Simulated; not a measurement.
Geometry relaxation, with input and output: C

The run: geometry relaxation of C (P6₃/mmc, 4 atoms in the cell). Method and program: DFT PBEsol, scalar-relativistic, plane waves, PAW, no spin polarisation.

The structure derives from an entry of the Crystallography Open Database. Figures and captions count atoms from 1; the log counts them from 0 in places.

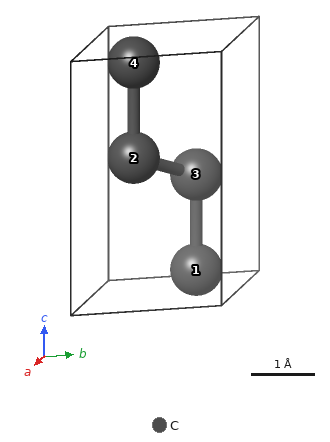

Figure 1. The input geometry (ball-and-stick view of the cell of the calculation, seen slightly off an axis; atoms are numbered from 1 in the order of the input). Near neighbours in the crystal (not all of them lie inside the picture): C has 4 C at 1.53 to 1.56 Å.

## The input
```yaml
crystal:
  lattice:
    - [2.4988149028, 0.0, 0.0]
    - [-1.2494074514, 2.1640371852, 0.0]
    - [0.0, 0.0, 4.1608356934]
  atoms:
    - { symbol: C, position: [0.3333333333, 0.6666666667, 0.0628016474] }
    - { symbol: C, position: [0.6666666667, 0.3333333333, 0.5628016474] }
    - { symbol: C, position: [0.3333333333, 0.6666666667, 0.4371983526] }
    - { symbol: C, position: [0.6666666667, 0.3333333333, 0.9371983526] }
basis:
  ecutwfc: 420
kpoints:
  mp_grid: { grid: [12, 12, 6] }
hamiltonian:
  xc: pbesol
scf:
  occupations: { method: fixed }
output:
  forces: true
  stress: true
  eigenvalues: true
  write_density: true
  write_potential: true
  elf: true
  volumetric_format: npy
relax:
  adjacent_minimum: "off"
  f_tol: 0.001
  max_steps: 60
  cell: { stress_tol: 0.01 }
```

Command:
```bash
dft run input.yaml --threads 1 --pin off --max-ram 2560MiB --backend cpu --events-out ev --progress --plain --runs-dir out
```

## Log
```
Engine: dft, aarch64-unknown-linux-gnu
Pseudopotentials: kind: paw
Pseudopotential: C, paw, valence charge 4, recommended cutoff 420 eV (normal), C.paw
Functional definition: PBEsol
  exchange = pbesol_x
  correlation = pbesol_c
Crystal: 4 atoms, lattice volume = 22.500 Å³
Basis set: ecut = 420 eV, 415 PW (Γ), exchange–correlation on 36×36×60 points (8 copies of the dense FFT grid, shifted against one another)
Bands: 12, of which v1, the nominal top of the filled ones, is band 8 counted from 1 (7 counted from 0)
Symmetry: 24 space group operations
Space group: P63/mmc (ITA 194), of the structure as read, at distance tolerance 2.8e-5 Å
k-points: 76 of 864
Non-local potential: C, projectors of the file, l = 0: 2, l = 1: 2, l = 2: 1
PAW form: soft (Blöchl's): semilocal exchange-correlation on the pseudo side does not see the compensation charge
PAW frozen core: C, regenerated for the run's functional, and the local potential with it (the file was generated under x = pbe(κ = 0.804, μ = 0.2195149727645171), c = pbe(β = 0.06672455060314922))
PAW one-centre angular grid: C, 110 points (default); XC on 64 Gauss nodes
Initial density: superposition of atomic densities (neutral atoms: chi_scale 0, normalization atom), corrected by the library's trained network
Initial wavefunctions: pseudopotential atomic-orbital guess
Functional: x = pbesol(κ = 0.804, μ = 0.12345679012345678), c = pbesol(β = 0.046)
SCF iter   1: F=—  HF=-986.581816 eV  |F-HF|=—  |Δ(HF+E_count)|=         —  Δρ=8.69e-3  dr2=1.23e-2  ethr=1.77e-3  ⟨swp⟩=4.5  Hψ=4695  notcnv=0  defer=118
preconditioner: auto → none  [insulator: Δε(μ)=3.008 eV  Ē_g=16.961 eV  n_scr=2 (ndim 8)  ℏωp=31.3 eV  f_vac=0.000  ε∞_Penn≈4.4]
SCF iter   2: F=—  HF=-986.577334 eV  |F-HF|=—  |Δ(HF+E_count)|=   4.48e-3  Δρ=3.17e-3  dr2=1.49e-3  ethr=7.67e-5  ⟨swp⟩=2.4  Hψ=1886  notcnv=0  defer=147
SCF iter   3: F=—  HF=-986.576809 eV  |F-HF|=—  |Δ(HF+E_count)|=   5.24e-4  Δρ=3.41e-4  dr2=7.18e-6  ethr=9.33e-6  ⟨swp⟩=2.5  Hψ=1610  notcnv=0  defer=147
SCF iter   4: F=—  HF=-986.576805 eV  |F-HF|=—  |Δ(HF+E_count)|=   4.20e-6  Δρ=3.14e-5  dr2=1.59e-7  ethr=4.49e-8  ⟨swp⟩=1.7  Hψ=1152  notcnv=0  defer=4
iter 5 did not close the SCF: its close was put off for the readings that it lacked (scf_convergence_deferred on its scf_iter line)
SCF iter   5: F=-986.576805 eV  HF=-986.576805 eV  |F-HF|=2.09e-9  |Δ(HF+E_count)|=   6.40e-8  Δρ=7.29e-6  dr2=5.57e-9  ethr=9.95e-10  ⟨swp⟩=2.8  Hψ=1596  notcnv=0  defer=4
SCF iter   6: F=-986.576805 eV  HF=-986.576805 eV  |F-HF|=1.24e-11  |Δ(HF+E_count)|=   1.41e-9  Δρ=5.00e-7  dr2=1.26e-11  ethr=3.48e-11  ⟨swp⟩=6.5  Hψ=5995  notcnv=0
SCF 1 converged in 6 iterations: F = -986.576805 eV  dr2 = 1.26e-11
  greatest PAW one-centre occupation: 0.644 electrons in one spin orbital (limit 2), on the C atom at site 3 (counted from 0), in its partial waves of l = 0
relax step   1: F+E_penalty+E_count = -986.57680480 eV  Δ(F+E_penalty+E_count) = +0.000e0 eV  max|allowed force component| = 1.540e-4 eV/Å  Δτ_max = 0.0000 Å  P = +0.007 GPa  Ω = 22.500 Å³  (6 SCF iters, dr2 threshold 1.00e-7 eV, accepted)
Initial density: handed on by an earlier stage of this run
Initial wavefunctions: those handed on with the density
iter 1 solved again at ethr=9.85e-12 eV; its pass at ethr=3.10e-3 eV (dr2=1.58e-9 eV) is discarded
SCF iter   1: F=—  HF=-986.576807 eV  |F-HF|=—  |Δ(HF+E_count)|=         —  Δρ=3.15e-6  dr2=1.52e-9  ethr=9.85e-12  ⟨swp⟩=2.6  Hψ=5309  notcnv=0
preconditioner: auto → none  [insulator: Δε(μ)=3.054 eV  Ē_g=16.970 eV  n_scr=2 (ndim 8)  ℏωp=31.3 eV  f_vac=0.000  ε∞_Penn≈4.4]
SCF iter   2: F=-986.576803 eV  HF=-986.576803 eV  |F-HF|=3.73e-11  |Δ(HF+E_count)|=   3.80e-6  Δρ=1.15e-6  dr2=1.77e-10  ethr=2.44e-12  ⟨swp⟩=4.7  Hψ=4672  notcnv=0
SCF 2 converged in 2 iterations: F = -986.576803 eV  dr2 = 1.77e-10
relax step   2: F+E_penalty+E_count = -986.57680336 eV  Δ(F+E_penalty+E_count) = +1.441e-6 eV  max|allowed force component| = 1.033e-4 eV/Å  Δτ_max = 0.0000 Å  P = +0.003 GPa  Ω = 22.500 Å³  energy of the carried Pulay correction = -1.449e-6 eV  (2 SCF iters, dr2 threshold 3.91e-10 eV, accepted)
Initial wavefunctions: pseudopotential atomic-orbital guess (no wavefunctions were taken with the density)
iter 1 solved again at ethr=6.30e-9 eV; its pass at ethr=3.10e-3 eV (dr2=1.01e-6 eV) is discarded
SCF iter   1: F=—  HF=-986.576807 eV  |F-HF|=—  |Δ(HF+E_count)|=         —  Δρ=1.23e-6  dr2=1.98e-10  ethr=6.30e-9  ⟨swp⟩=3.1  Hψ=7260  notcnv=0  defer=137
SCF iter   2: F=—  HF=-986.576803 eV  |F-HF|=—  |Δ(HF+E_count)|=   3.80e-6  Δρ=5.83e-7  dr2=2.54e-11  ethr=1.24e-12  ⟨swp⟩=3.2  Hψ=1865  notcnv=0  defer=137
SCF iter   3: F=-986.576803 eV  HF=-986.576803 eV  |F-HF|=9.09e-13  |Δ(HF+E_count)|=  2.71e-11  Δρ=1.11e-7  dr2=7.07e-13  ethr=1.00e-12  ⟨swp⟩=7.4  Hψ=5328  notcnv=0
SCF 3 converged in 3 iterations: F = -986.576803 eV  dr2 = 7.07e-13
relax step   3: F+E_penalty+E_count = -986.57680336 eV  Δ(F+E_penalty+E_count) = -1.955e-11 eV  max|allowed force component| = 1.011e-4 eV/Å  Δτ_max = 0.0000 Å  P = +0.003 GPa  Ω = 22.500 Å³  stress off target by 4.05e-3 GPa  SCF on the basis re-selected at this cell (its energy is not comparable with the rows above)  (3 SCF iters)
```

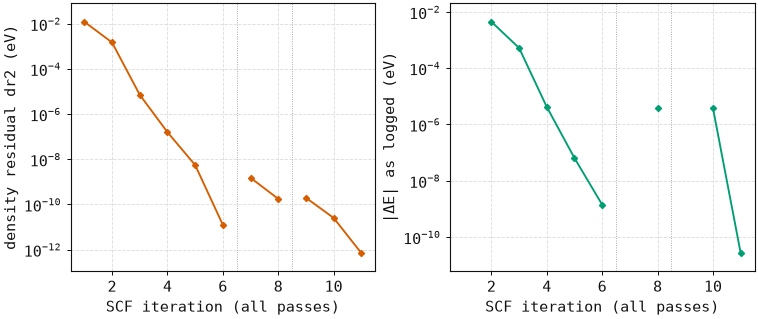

Figure 2. Convergence of the self-consistent field: density residual dr2 and size of the energy change against the SCF iteration. The dotted lines part the SCF passes of the relaxation: geometry steps, rejected trials and re-solves on a re-selected basis. The passes take 6, 2 and 3 iterations.

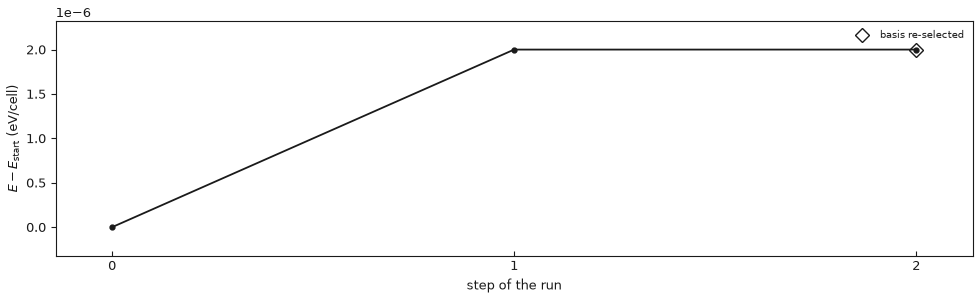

Figure 3. Progress of the relaxation, step by step (the first geometry is step 0 here and step 1 in the log). The atoms keep their places (all moves are under 0.005 Å). The cell stays as it was. The space group stays P6_3/mmc (No. 194). The energy rises by next to nothing (0.0 meV per cell of the calculation) in 1 geometry step. The largest force component goes from 0.00015 to 0.0001 eV/Å. Pressure: 0.01 GPa at the start and 0.00 GPa at the end. A last SCF at the same geometry on a re-selected plane-wave basis shifts the energy by next to nothing (0.0 meV per cell of the calculation). (Atoms are counted from 1 in the order of the input.)

```
basis re-selected at this cell: Δ(F+E_penalty+E_count) = -1.955e-11 eV, ΔP = -0.000 GPa vs the last step (what re-selecting the basis moved, of the pressure what is left beyond the Pulay correction that the steps carried, after the strain that the cell walked since its last selection, with what the two solves' SCF thresholds leave and, on support functions, any second-order correction that the steps lacked; it is no measure of the basis error at this ecutwfc). This SCF's stress stands 4.05e-3 GPa from its target on what of the cell is left free (relax.cell.stress_tol is 1.00e-2 GPa) and its largest allowed force component is 1.01e-4 eV/Å (relax.f_tol is 1.00e-3 eV/Å): within both
SCF converged after 3 iterations
Free energy (F): -986.576803 eV
Harris-Foulkes:  -986.576803 eV  (|F-HF|=9.09e-13)
Internal energy: -986.576803 eV  (E = F + TS)
E sigma→0 (E₀):  -986.576803 eV
Fermi energy:    13.740434 eV
--- Per-component energies (eV) ---
  E_band       = 70.157107
  E_kinetic    = 369.058580
  E_local      = -243.890916  (includes V_loc(G=0)·N_el)
  E_nonlocal   = 107.049899
  E_hartree    = 53.249596
  E_xc         = -193.806651
  E_vxc        = -241.346973  (∫ρ·V_xc dr)
  E_paw        = -381.402598  (= ΣΔE_a)
  E_vpaw       = -27.212717  (= ΣTr[D̂ρ^β])
  E_aug_tail   = 0.000035  (compensation charges beyond the density's cutoff)
  E_ewald      = -696.919150
  E_core_change = 0.084402  (= ΣΔE_core)
  E_smearing   = -0.000000  (= −TS)
  E_closure    = -0.000000  (closes the sum)
  Σ components = -986.576803   (vs F -986.576803, Δ=0.00e0)
--- Forces (eV/Å), atoms counted from 1 ---
  atom   1  C      0.00000000    -0.00000000    -0.00010105
  atom   2  C      0.00000000     0.00000000    -0.00010105
  atom   3  C      0.00000000    -0.00000000     0.00010105
  atom   4  C     -0.00000000     0.00000000     0.00010105
  max |Σ_I F_I| component: 1.39e-17 eV/Å
--- Stress (GPa, compression-positive) ---
        0.004045       0.000000       0.000000
        0.000000       0.004045       0.000000
        0.000000       0.000000      -0.000027
  P = ⅓ Tr σ = 0.0027 GPa (0.027 kbar)
--- Band table (eV; the first three rows and the last of 76) ---
  k-point 0: bands = ["-8.2155", "-2.5451", "-0.1534", "10.6119", "10.6119", "13.2320", "13.7404", "13.7404", "18.6669", "18.6669", "19.0437", "21.9404"]
  k-point 1: bands = ["-8.0264", "-3.6956", "1.3185", "10.7606", "10.7606", "12.0113", "13.4100", "13.4100", "19.0253", "19.0253", "19.7166", "21.9012"]
  k-point 2: bands = ["-7.4615", "-5.2477", "3.8169", "9.4624", "11.1925", "11.1925", "12.6678", "12.6678", "19.8886", "19.8886", "20.7356", "21.7529"]
  k-point 75: bands = ["0.1078", "0.1078", "1.1351", "1.1351", "4.0212", "4.0212", "9.3720", "9.3720", "21.1475", "21.1475", "22.6333", "22.6333"]
--- Relaxed structure (2 steps of the walk, 2 accepted, 1 SCFs on fresh bases) ---
  F+E_penalty+E_count = -986.57680336 eV   max|allowed force component| = 1.011e-4 eV/Å   (the final SCF, on the basis selected at the relaxed cell)
  cell:  # Å, volume = 22.5000 Å³
    - [2.498814864808548, 0.0, 0.0]
    - [-1.249407432404274, 2.16403715227838, 0.0]
    - [0.0, 0.0, 4.160874821112931]
  atoms:
    - { symbol: C, position: [0.3333333333333333, 0.6666666666666666, 0.06280251723636783] }
    - { symbol: C, position: [0.6666666666666666, 0.3333333333333333, 0.5628025172363679] }
    - { symbol: C, position: [0.3333333333333333, 0.6666666666666666, 0.43719748276363213] }
    - { symbol: C, position: [0.6666666666666666, 0.3333333333333333, 0.9371974827636319] }
```

## Trajectory as extended XYZ (Å, eV, eV/Å), 3 frames, from step=1 to step=3
```
4
Lattice="2.4988 0.0000 0.0000 -1.2494 2.1640 0.0000 0.0000 0.0000 4.1608" Properties=species:S:1:pos:R:3:forces:R:3 step=1 energy=-986.57681 pressure_GPa=0.01
C     0.0000    1.4427    0.2613    0.0000   0.0000   0.0002
C     1.2494    0.7213    2.3417    0.0000   0.0000   0.0002
C     0.0000    1.4427    1.8191    0.0000   0.0000  -0.0002
C     1.2494    0.7213    3.8995    0.0000   0.0000  -0.0002
4
Lattice="2.4988 0.0000 0.0000 -1.2494 2.1640 0.0000 0.0000 0.0000 4.1609" Properties=species:S:1:pos:R:3:forces:R:3 step=2 energy=-986.57680 pressure_GPa=0.00
C     0.0000    1.4427    0.2613    0.0000   0.0000  -0.0001
C     1.2494    0.7213    2.3418    0.0000   0.0000  -0.0001
C     0.0000    1.4427    1.8191    0.0000   0.0000   0.0001
C     1.2494    0.7213    3.8996    0.0000   0.0000   0.0001
4
Lattice="2.4988 0.0000 0.0000 -1.2494 2.1640 0.0000 0.0000 0.0000 4.1609" Properties=species:S:1:pos:R:3:forces:R:3 step=3 energy=-986.57680 pressure_GPa=0.00
C     0.0000    1.4427    0.2613    0.0000   0.0000  -0.0001
C     1.2494    0.7213    2.3418    0.0000   0.0000  -0.0001
C     0.0000    1.4427    1.8191    0.0000   0.0000   0.0001
C     1.2494    0.7213    3.8996    0.0000   0.0000   0.0001
```

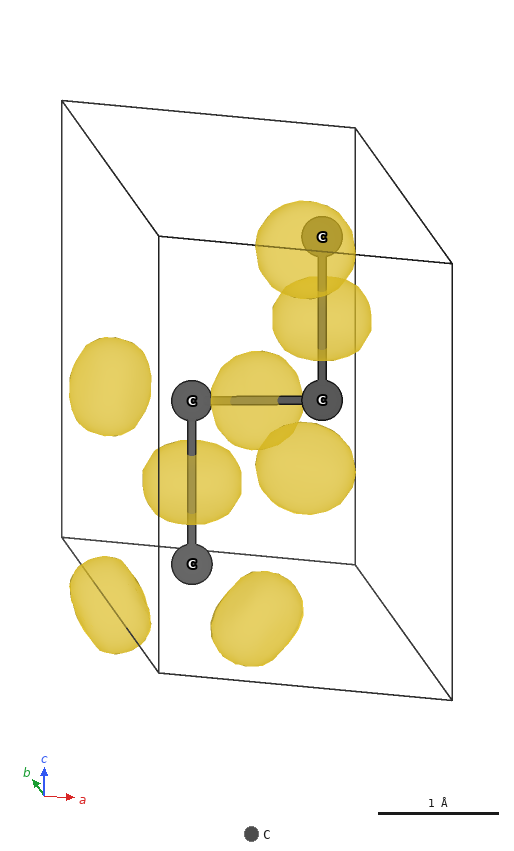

Figure 4. Isosurface of the ELF at 0.8 (yellow), seen at an oblique angle. Only the valence region is drawn (cores and ρ < 0.01 e/Å³ removed). Sticks mark near contacts. The outline is the cell set on symmetry axes. The ELF exceeds this value in eight regions between bonded C–C atoms (shared pairs), counted in one cell of 4 atoms.  Values along some short contacts: The plotted fields are those of the smooth pseudo-waves, so they aren't physical inside the PAW spheres.

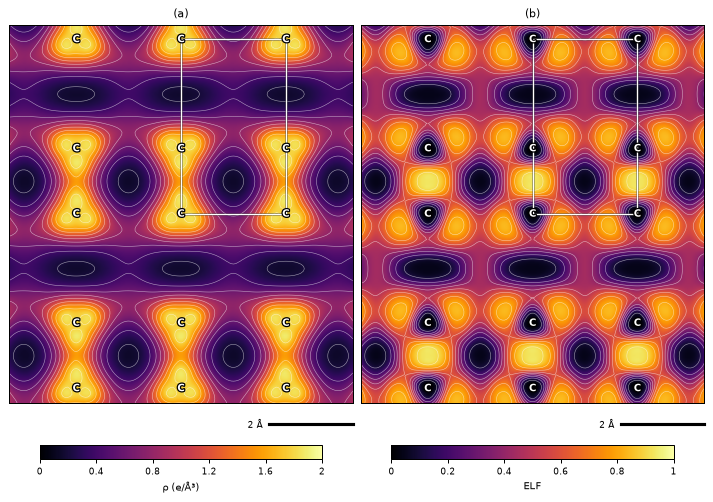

Figure 5. (a) valence charge density (pseudo); (b) electron localisation function on the (100) plane of the conventional cell. The section cuts through C sites. Away from the nuclei the density in this plane falls to 0.15 e/Å³ at its lowest.

## Key numbers

- outcome: converged
- space group (tolerance 0.01 Å): P6₃/mmc (194)
- electrons treated: 16
- free energy: −986.5768 eV
- Fermi energy: 13.740 eV
- gap on the k-point mesh: 3.05 eV
- pressure: 0.00 GPa
- final volume: 22.50 Å³
- largest force (length of the vector) at the end: under 0.001 eV/Å
- final cell: a = 2.499 Å, b = 2.499 Å, c = 4.161 Å, α = 90.00°, β = 90.00°, γ = 120.00°
- hardware: 1 thread of Arm Neoverse N1, 16 GiB of memory available, shared host
- wall time: 6.2 s
- peak memory: 0.29 GiB
